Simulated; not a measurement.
Run report: In12RuN12O4, geometry relaxation (part 1 of 4)

System: In12RuN12O4 (slab, 29 atoms in the cell).
Method: DFT PBE, scalar-relativistic, plane waves, PAW, no spin polarisation.

The structure derives from a Materials Project entry. The input holds or restrains some coordinates. Forces given for the steps count only the free coordinates. It belongs to a series of runs on one base structure; here: 1 RuO4 a cell, upright, over a hollow In-N site.

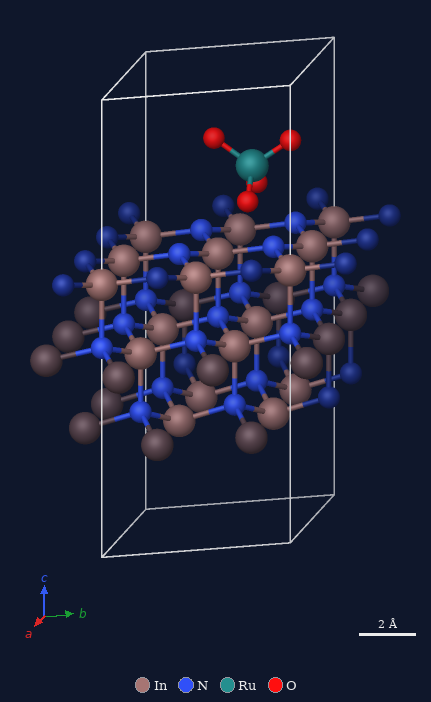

*The input geometry (ball-and-stick view of the cell of the calculation, with the vacuum cut short, seen slightly off an axis; neighbours outside the cell are drawn fainter). An atom can appear more than once, as a periodic image.*

### Input file
```yaml
crystal:
  lattice:
    - [7.1401979597, 0.0, 0.0]
    - [-3.5700989799, 6.1835928212, 0.0]
    - [0.0, 0.0, 26.5331906239]
  atoms:
    - { symbol: In, position: [0.1666666667, 0.8333333333, 0.3015091593] }
    - { symbol: In, position: [0.1666666667, 0.3333333333, 0.3015091593] }
    - { symbol: In, position: [0.6666666667, 0.8333333333, 0.3015091593] }
    - { symbol: In, position: [0.6666666667, 0.3333333333, 0.3015091593] }
    - { symbol: "N", position: [0.3333333333, 0.1666666667, 0.3289745107] }
    - { symbol: "N", position: [0.3333333333, 0.6666666667, 0.3289745107] }
    - { symbol: "N", position: [0.8333333333, 0.1666666667, 0.3289745107] }
    - { symbol: "N", position: [0.8333333333, 0.6666666667, 0.3289745107] }
    - { symbol: In, position: [0.3333333333, 0.6666666667, 0.4113705647] }
    - { symbol: In, position: [0.3333333333, 0.1666666667, 0.4113705647] }
    - { symbol: In, position: [0.8333333333, 0.6666666667, 0.4113705647] }
    - { symbol: In, position: [0.8333333333, 0.1666666667, 0.4113705647] }
    - { symbol: "N", position: [0.5, 0.0, 0.4338606821] }
    - { symbol: "N", position: [0.5, 0.5, 0.4338606821] }
    - { symbol: "N", position: [0.0, 0.0, 0.4338606821] }
    - { symbol: "N", position: [0.0, 0.5, 0.4338606821] }
    - { symbol: In, position: [0.5, 0.5, 0.5228573266] }
    - { symbol: In, position: [0.5, 0.0, 0.5228573266] }
    - { symbol: In, position: [0.0, 0.5, 0.5228573266] }
    - { symbol: In, position: [0.0, 0.0, 0.5228573266] }
    - { symbol: "N", position: [0.6666666667, 0.8333333333, 0.5369536607] }
    - { symbol: "N", position: [0.6666666667, 0.3333333333, 0.5369536607] }
    - { symbol: "N", position: [0.1666666667, 0.8333333333, 0.5369536607] }
    - { symbol: "N", position: [0.1666666667, 0.3333333333, 0.5369536607] }
    - { symbol: Ru, position: [0.5397941993, 0.6907352999, 0.6457720851] }
    - { symbol: O, position: [0.631202372, 0.9152397411, 0.6829783154] }
    - { symbol: O, position: [0.3333333333, 0.6666666667, 0.608562086] }
    - { symbol: O, position: [0.4483860265, 0.4662308588, 0.6829783154] }
    - { symbol: O, position: [0.7462550652, 0.7148039332, 0.608562086] }
basis:
  ecutwfc: 420
kpoints:
  mp_grid: { grid: [3, 3, 1] }
hamiltonian:
  xc: pbe
scf:
  occupations: { method: gaussian, width: 0.1 }
output:
  forces: true
  eigenvalues: true
  write_density: true
  write_potential: true
  elf: true
  volumetric_format: npy
relax:
  adjacent_minimum: "off"
  f_tol: 0.04
  max_steps: 100
  constraints: [{ sites: [0, 1, 2, 3, 4, 5, 6, 7, 8, 9, 10, 11] }]
efield:
  axis: 3
  dipole_correction: true
  ramp_width: 0.04
```

Run on 4 threads of Arm Neoverse V2, 24 GiB of memory available, shared host.

Command:
```bash
dft run input.yaml --threads 4 --pin off --max-ram 10240MiB --backend cpu --events-out ev --progress --plain --runs-dir out
```

### Output
```
Engine: dft, aarch64-unknown-linux-gnu
Pseudopotentials: kind: paw
Pseudopotential: In, paw, valence charge 13, recommended cutoff 420 eV (normal), In.paw
Pseudopotential: N, paw, valence charge 5, recommended cutoff 420 eV (normal), N.paw
Pseudopotential: Ru, paw, valence charge 16, recommended cutoff 420 eV (normal), Ru.paw
Pseudopotential: O, paw, valence charge 6, recommended cutoff 420 eV (normal), O.paw
Functional definition: PBE
  parameter kappa = 0.804
  parameter beta = 0.06672455060314922
  exchange = pbe_x(kappa = kappa, mu = beta*pi^2/3)
  correlation = pbe_c(beta = beta)
Crystal: 29 atoms, lattice volume = 1171.495 Å³
Basis set: ecut = 420 eV, 22871 PW (Γ), exchange–correlation on 96×96×360 points (8 copies of the dense FFT grid, shifted against one another)
Bands: 157, of which v1, the nominal top of the filled ones, is band 128 counted from 1 (127 counted from 0)
Symmetry: 1 space group operations
Space group: P1 (ITA 1), of the structure as read, at distance tolerance 1.1e-4 Å
k-points: 5 of 9 (time reversal used)
Non-local potential: In, projectors of the file, l = 0: 2, l = 1: 2, l = 2: 2, l = 3: 2
Non-local potential: N, projectors of the file, l = 0: 2, l = 1: 2, l = 2: 1
Non-local potential: Ru, projectors of the file, l = 0: 3, l = 1: 2, l = 2: 2, l = 3: 1
Non-local potential: O, projectors of the file, l = 0: 2, l = 1: 2, l = 2: 1
PAW form: soft (Blöchl's): semilocal exchange-correlation on the pseudo side does not see the compensation charge
PAW one-centre angular grid: In, 590 points (default); XC on 64 Gauss nodes
PAW one-centre angular grid: N, 110 points (default); XC on 64 Gauss nodes
PAW one-centre angular grid: Ru, 590 points (default); XC on 64 Gauss nodes
PAW one-centre angular grid: O, 110 points (default); XC on 64 Gauss nodes
Initial density: superposition of atomic densities (neutral atoms: chi_scale 0, normalization atom), corrected by the library's trained network
Initial wavefunctions: pseudopotential atomic-orbital guess
Functional: x = pbe(κ = 0.804, μ = 0.2195149727645171), c = pbe(β = 0.06672455060314922)
SCF iter   1: F=—  HF=-79911.740700 eV  |F-HF|=—  |Δ(HF+E_count)|=         —  Δρ=1.33e-2  dr2=8.57e0  ethr=1.77e-3  p=-0.712 e·Å  D=-1.10e-1 V/Å  ΔV_dip=2.92 eV  dr2_dipole=2.96e0  V_vac-E_F(+/−)=6.73/3.81 eV  ⟨swp⟩=8.0  Hψ=3468  notcnv=0  defer=31
efield: sawtooth ramp at fractional position 0.9722 (placed from the atoms, in the widest stretch of the axis that holds none; the zero of the levels goes with the place), width 0.0400; the density the first Hamiltonian is built on has a dipole p = -0.712 e·Å; the dipole correction subtracts the counter field D = -1.10e-1 V/Å, which shifts the + side's vacuum level by +2.92 eV against the − side's; the planar-averaged density in the ramp window peaks in size at 3.4e-5 e/Å³
preconditioner: auto → LDOS  [metal: Δε(μ)=0.057 eV  Ē_g=13.205 eV  σ=0.100 eV  W_gap=0.30  n_scr=190 (ndim 8)  ℏωp=17.1 eV  f_vac=0.573  D(μ)=5.84/eV (n_scr^D=8)  β→1.0]
SCF iter   2: F=—  HF=-79913.942559 eV  |F-HF|=—  |Δ(HF+E_count)|=    2.20e0  Δρ=4.02e-2  dr2=1.76e2  ethr=1.77e-3  p=-1.109 e·Å  D=-1.71e-1 V/Å  ΔV_dip=4.55 eV  dr2_dipole=8.20e1  V_vac-E_F(+/−)=7.10/2.56 eV  ⟨swp⟩=2.2  Hψ=1187  notcnv=0  defer=108  recentre
SCF iter   3: F=—  HF=-79911.543100 eV  |F-HF|=—  |Δ(HF+E_count)|=    2.40e0  Δρ=9.01e-3  dr2=4.85e0  ethr=1.77e-3  p=-0.742 e·Å  D=-1.15e-1 V/Å  ΔV_dip=3.04 eV  dr2_dipole=1.79e0  V_vac-E_F(+/−)=6.69/3.65 eV  ⟨swp⟩=3.0  Hψ=1324  notcnv=0  defer=82
SCF iter   4: F=—  HF=-79911.450994 eV  |F-HF|=—  |Δ(HF+E_count)|=   9.21e-2  Δρ=4.29e-3  dr2=3.46e-1  ethr=1.77e-3  p=-0.766 e·Å  D=-1.18e-1 V/Å  ΔV_dip=3.14 eV  dr2_dipole=4.42e-2  V_vac-E_F(+/−)=6.51/3.37 eV  ⟨swp⟩=1.2  Hψ=825  notcnv=0  defer=57
SCF iter   5: F=—  HF=-79911.419372 eV  |F-HF|=—  |Δ(HF+E_count)|=   3.16e-2  Δρ=2.12e-3  dr2=8.29e-2  ethr=1.35e-4  p=-0.796 e·Å  D=-1.23e-1 V/Å  ΔV_dip=3.26 eV  dr2_dipole=1.20e-3  V_vac-E_F(+/−)=6.61/3.35 eV  ⟨swp⟩=2.0  Hψ=1195  notcnv=0  defer=92
SCF iter   6: F=—  HF=-79911.417211 eV  |F-HF|=—  |Δ(HF+E_count)|=   2.16e-3  Δρ=1.28e-3  dr2=4.69e-2  ethr=3.24e-5  p=-0.792 e·Å  D=-1.22e-1 V/Å  ΔV_dip=3.25 eV  dr2_dipole=8.88e-3  V_vac-E_F(+/−)=6.61/3.37 eV  ⟨swp⟩=1.0  Hψ=677  notcnv=0  defer=92
SCF iter   7: F=—  HF=-79911.417862 eV  |F-HF|=—  |Δ(HF+E_count)|=   6.51e-4  Δρ=7.12e-4  dr2=1.51e-2  ethr=1.83e-5  p=-0.793 e·Å  D=-1.22e-1 V/Å  ΔV_dip=3.25 eV  dr2_dipole=3.22e-3  V_vac-E_F(+/−)=6.62/3.37 eV  ⟨swp⟩=1.2  Hψ=678  notcnv=0  defer=92
SCF iter   8: F=—  HF=-79911.418792 eV  |F-HF|=—  |Δ(HF+E_count)|=   9.30e-4  Δρ=3.29e-4  dr2=2.84e-3  ethr=5.89e-6  p=-0.795 e·Å  D=-1.23e-1 V/Å  ΔV_dip=3.26 eV  dr2_dipole=1.47e-4  V_vac-E_F(+/−)=6.61/3.35 eV  ⟨swp⟩=2.0  Hψ=708  notcnv=0  defer=92
SCF iter   9: F=—  HF=-79911.418935 eV  |F-HF|=—  |Δ(HF+E_count)|=   1.44e-4  Δρ=1.94e-4  dr2=8.15e-4  ethr=1.11e-6  p=-0.796 e·Å  D=-1.23e-1 V/Å  ΔV_dip=3.26 eV  dr2_dipole=5.97e-5  V_vac-E_F(+/−)=6.61/3.35 eV  ⟨swp⟩=1.8  Hψ=856  notcnv=0  defer=92
SCF iter  10: F=—  HF=-79911.418962 eV  |F-HF|=—  |Δ(HF+E_count)|=   2.66e-5  Δρ=6.70e-5  dr2=9.64e-5  ethr=3.19e-7  p=-0.796 e·Å  D=-1.23e-1 V/Å  ΔV_dip=3.26 eV  dr2_dipole=2.98e-5  V_vac-E_F(+/−)=6.61/3.35 eV  ⟨swp⟩=2.0  Hψ=1102  notcnv=0  defer=92
SCF iter  11: F=-79911.419036 eV  HF=-79911.419019 eV  |F-HF|=1.76e-5  |Δ(HF+E_count)|=   5.70e-5  Δρ=2.77e-5  dr2=1.42e-5  ethr=1.56e-8  p=-0.796 e·Å  D=-1.23e-1 V/Å  ΔV_dip=3.26 eV  dr2_dipole=1.02e-6  V_vac-E_F(+/−)=6.61/3.35 eV  ⟨swp⟩=24.4  Hψ=9267  notcnv=0
SCF 1 converged in 11 iterations: F = -79911.419036 eV  dr2 = 1.42e-5
  greatest PAW one-centre occupation: 0.997 electrons in one spin orbital (limit 2), on the Ru atom at site 24 (counted from 0), in its partial waves of l = 0
relax step   1: F+E_penalty+E_count = -79911.41903633 eV  Δ(F+E_penalty+E_count) = +0.000e0 eV  max|allowed force component| = 2.566e0 eV/Å  Δτ_max = 0.0000 Å  (11 SCF iters, dr2 threshold 4.00e-5 eV, accepted)
Initial density: handed on by an earlier stage of this run
Initial wavefunctions: those handed on with the density
iter 1 solved again at ethr=7.04e-4 eV; its pass at ethr=3.10e-3 eV (dr2=1.80e0 eV) is discarded
SCF iter   1: F=—  HF=-79912.084526 eV  |F-HF|=—  |Δ(HF+E_count)|=         —  Δρ=1.07e-2  dr2=1.80e0  ethr=7.04e-4  p=-0.796 e·Å  D=-1.23e-1 V/Å  ΔV_dip=3.26 eV  dr2_dipole=1.17e-1  V_vac-E_F(+/−)=6.65/3.39 eV  ⟨swp⟩=1.0  Hψ=2837  notcnv=0  defer=78
efield: sawtooth ramp at fractional position 0.9722 (handed on by an earlier solve), width 0.0400; the density the first Hamiltonian is built on has a dipole p = -0.796 e·Å; the dipole correction subtracts the counter field D = -1.23e-1 V/Å, which shifts the + side's vacuum level by +3.26 eV against the − side's; the planar-averaged density in the ramp window peaks in size at 6.1e-7 e/Å³
preconditioner: auto → LDOS  [metal: Δε(μ)=0.007 eV  Ē_g=13.165 eV  σ=0.100 eV  W_gap=0.04  n_scr=190 (ndim 8)  ℏωp=17.1 eV  f_vac=0.575  D(μ)=19.46/eV (n_scr^D=80)  β→1.0]
SCF iter   2: F=—  HF=-79912.215837 eV  |F-HF|=—  |Δ(HF+E_count)|=   1.31e-1  Δρ=1.31e-2  dr2=3.35e0  ethr=7.02e-4  p=-0.742 e·Å  D=-1.15e-1 V/Å  ΔV_dip=3.04 eV  dr2_dipole=4.99e-2  V_vac-E_F(+/−)=6.38/3.34 eV  ⟨swp⟩=3.6  Hψ=1630  notcnv=0  defer=78
SCF iter   3: F=—  HF=-79911.851110 eV  |F-HF|=—  |Δ(HF+E_count)|=   3.65e-1  Δρ=5.27e-3  dr2=4.62e-1  ethr=7.02e-4  p=-0.799 e·Å  D=-1.23e-1 V/Å  ΔV_dip=3.27 eV  dr2_dipole=7.97e-4  V_vac-E_F(+/−)=6.63/3.36 eV  ⟨swp⟩=3.0  Hψ=1741  notcnv=0  defer=89
SCF iter   4: F=—  HF=-79911.811352 eV  |F-HF|=—  |Δ(HF+E_count)|=   3.98e-2  Δρ=1.34e-3  dr2=2.90e-2  ethr=1.81e-4  p=-0.786 e·Å  D=-1.21e-1 V/Å  ΔV_dip=3.22 eV  dr2_dipole=3.73e-3  V_vac-E_F(+/−)=6.57/3.35 eV  ⟨swp⟩=2.2  Hψ=1355  notcnv=0  defer=89
SCF iter   5: F=—  HF=-79911.812643 eV  |F-HF|=—  |Δ(HF+E_count)|=   1.29e-3  Δρ=4.93e-4  dr2=5.12e-3  ethr=1.13e-5  p=-0.786 e·Å  D=-1.21e-1 V/Å  ΔV_dip=3.22 eV  dr2_dipole=5.26e-4  V_vac-E_F(+/−)=6.57/3.35 eV  ⟨swp⟩=2.0  Hψ=1322  notcnv=0  defer=84
SCF iter   6: F=—  HF=-79911.813389 eV  |F-HF|=—  |Δ(HF+E_count)|=   7.46e-4  Δρ=2.13e-4  dr2=6.70e-4  ethr=2.00e-6  p=-0.786 e·Å  D=-1.21e-1 V/Å  ΔV_dip=3.22 eV  dr2_dipole=2.25e-5  V_vac-E_F(+/−)=6.57/3.34 eV  ⟨swp⟩=2.0  Hψ=1072  notcnv=0  defer=84
SCF iter   7: F=—  HF=-79911.814012 eV  |F-HF|=—  |Δ(HF+E_count)|=   6.23e-4  Δρ=1.25e-4  dr2=2.49e-4  ethr=2.62e-7  p=-0.788 e·Å  D=-1.22e-1 V/Å  ΔV_dip=3.23 eV  dr2_dipole=3.40e-9  V_vac-E_F(+/−)=6.57/3.34 eV  ⟨swp⟩=2.0  Hψ=1305  notcnv=0  defer=84
SCF iter   8: F=—  HF=-79911.814162 eV  |F-HF|=—  |Δ(HF+E_count)|=   1.49e-4  Δρ=6.03e-5  dr2=6.74e-5  ethr=9.71e-8  p=-0.788 e·Å  D=-1.22e-1 V/Å  ΔV_dip=3.23 eV  dr2_dipole=1.50e-7  V_vac-E_F(+/−)=6.57/3.34 eV  ⟨swp⟩=2.0  Hψ=1201  notcnv=0  defer=84
SCF iter   9: F=-79911.814223 eV  HF=-79911.814202 eV  |F-HF|=2.03e-5  |Δ(HF+E_count)|=   4.08e-5  Δρ=2.47e-5  dr2=1.03e-5  ethr=2.63e-8  p=-0.788 e·Å  D=-1.22e-1 V/Å  ΔV_dip=3.23 eV  dr2_dipole=6.31e-7  V_vac-E_F(+/−)=6.57/3.34 eV  ⟨swp⟩=21.2  Hψ=8932  notcnv=0
SCF 2 converged in 9 iterations: F = -79911.814223 eV  dr2 = 1.03e-5
[... from here on the iterations of each SCF are left out, up to the last one ...]
relax step   2: F+E_penalty+E_count = -79911.81422276 eV  Δ(F+E_penalty+E_count) = -3.952e-1 eV  max|allowed force component| = 3.495e-1 eV/Å  Δτ_max = 0.1942 Å  (9 SCF iters, dr2 threshold 1.00e-4 eV, accepted)
[... from here on the SCF iterations and repeated set-up lines of each step are left out, up to the last step ...]
SCF 3 converged in 10 iterations: F = -79911.908138 eV  dr2 = 7.49e-6
relax step   3: F+E_penalty+E_count = -79911.90813798 eV  Δ(F+E_penalty+E_count) = -9.392e-2 eV  max|allowed force component| = 3.921e-1 eV/Å  Δτ_max = 0.1939 Å  (10 SCF iters, dr2 threshold 7.63e-6 eV, accepted)
SCF 4 converged in 11 iterations: F = -79911.973709 eV  dr2 = 4.38e-6
relax step   4: F+E_penalty+E_count = -79911.97370944 eV  Δ(F+E_penalty+E_count) = -6.557e-2 eV  max|allowed force component| = 3.487e-1 eV/Å  Δτ_max = 0.2000 Å  (11 SCF iters, dr2 threshold 9.61e-6 eV, accepted)
SCF 5 converged in 10 iterations: F = -79912.009771 eV  dr2 = 1.13e-5
relax step   5: F+E_penalty+E_count = -79912.00977139 eV  Δ(F+E_penalty+E_count) = -3.606e-2 eV  max|allowed force component| = 1.395e-1 eV/Å  Δτ_max = 0.2000 Å  (10 SCF iters, dr2 threshold 9.62e-5 eV, accepted)
SCF 6 converged in 12 iterations: F = -79912.029036 eV  dr2 = 1.37e-6
relax step   6: F+E_penalty+E_count = -79912.02903585 eV  Δ(F+E_penalty+E_count) = -1.926e-2 eV  max|allowed force component| = 1.086e-1 eV/Å  Δτ_max = 0.2000 Å  (12 SCF iters, dr2 threshold 3.11e-6 eV, accepted)
SCF 7 converged in 11 iterations: F = -79912.036265 eV  dr2 = 1.33e-6
relax step   7: F+E_penalty+E_count = -79912.03626550 eV  Δ(F+E_penalty+E_count) = -7.230e-3 eV  max|allowed force component| = 3.500e-2 eV/Å  Δτ_max = 0.1341 Å  (11 SCF iters, dr2 threshold 1.89e-6 eV, accepted)
SCF 8 converged in 6 iterations: F = -79912.036266 eV  dr2 = 9.18e-8
relax step   8: F+E_penalty+E_count = -79912.03626647 eV  Δ(F+E_penalty+E_count) = -9.712e-7 eV  max|allowed force component| = 3.503e-2 eV/Å  Δτ_max = 0.0000 Å  (6 SCF iters, accepted)
SCF 9 converged in 15 iterations: F = -79912.040491 eV  dr2 = 1.71e-8
relax step   9: F+E_penalty+E_count = -79912.04049098 eV  Δ(F+E_penalty+E_count) = -4.225e-3 eV  max|allowed force component| = 1.863e-1 eV/Å  Δτ_max = 0.1952 Å  (15 SCF iters, accepted)
SCF 10 converged in 9 iterations: F = -79912.043194 eV  dr2 = 4.24e-6
relax step  10: F+E_penalty+E_count = -79912.04319388 eV  Δ(F+E_penalty+E_count) = -2.703e-3 eV  max|allowed force component| = 5.857e-2 eV/Å  Δτ_max = 0.1255 Å  (9 SCF iters, dr2 threshold 3.47e-5 eV, accepted)
SCF 11 converged in 12 iterations: F = -79912.046223 eV  dr2 = 3.84e-8
relax step  11: F+E_penalty+E_count = -79912.04622343 eV  Δ(F+E_penalty+E_count) = -3.030e-3 eV  max|allowed force component| = 7.276e-2 eV/Å  Δτ_max = 0.1506 Å  (12 SCF iters, accepted)
SCF 12 converged in 15 iterations: F = -79912.050870 eV  dr2 = 2.73e-8
relax step  12: F+E_penalty+E_count = -79912.05087016 eV  Δ(F+E_penalty+E_count) = -4.647e-3 eV  max|allowed force component| = 9.096e-2 eV/Å  Δτ_max = 0.1970 Å  (15 SCF iters, accepted)
SCF 13 converged in 10 iterations: F = -79912.055578 eV  dr2 = 5.04e-6
relax step  13: F+E_penalty+E_count = -79912.05557813 eV  Δ(F+E_penalty+E_count) = -4.708e-3 eV  max|allowed force component| = 1.046e-1 eV/Å  Δτ_max = 0.1945 Å  (10 SCF iters, dr2 threshold 8.27e-6 eV, accepted)
SCF 14 converged in 10 iterations: F = -79912.060138 eV  dr2 = 8.19e-6
relax step  14: F+E_penalty+E_count = -79912.06013819 eV  Δ(F+E_penalty+E_count) = -4.560e-3 eV  max|allowed force component| = 1.101e-1 eV/Å  Δτ_max = 0.1950 Å  (10 SCF iters, dr2 threshold 1.09e-5 eV, accepted)
SCF 15 converged in 10 iterations: F = -79912.064786 eV  dr2 = 3.57e-6
relax step  15: F+E_penalty+E_count = -79912.06478579 eV  Δ(F+E_penalty+E_count) = -4.648e-3 eV  max|allowed force component| = 9.578e-2 eV/Å  Δτ_max = 0.1948 Å  (10 SCF iters, dr2 threshold 1.21e-5 eV, accepted)
SCF 16 converged in 10 iterations: F = -79912.068815 eV  dr2 = 4.75e-6
```

Run time: the PBE relaxation behind this (29 atoms in its input) took 25 min on 4 threads of Arm Neoverse V2. The machine was shared with other jobs. The program was a development build.
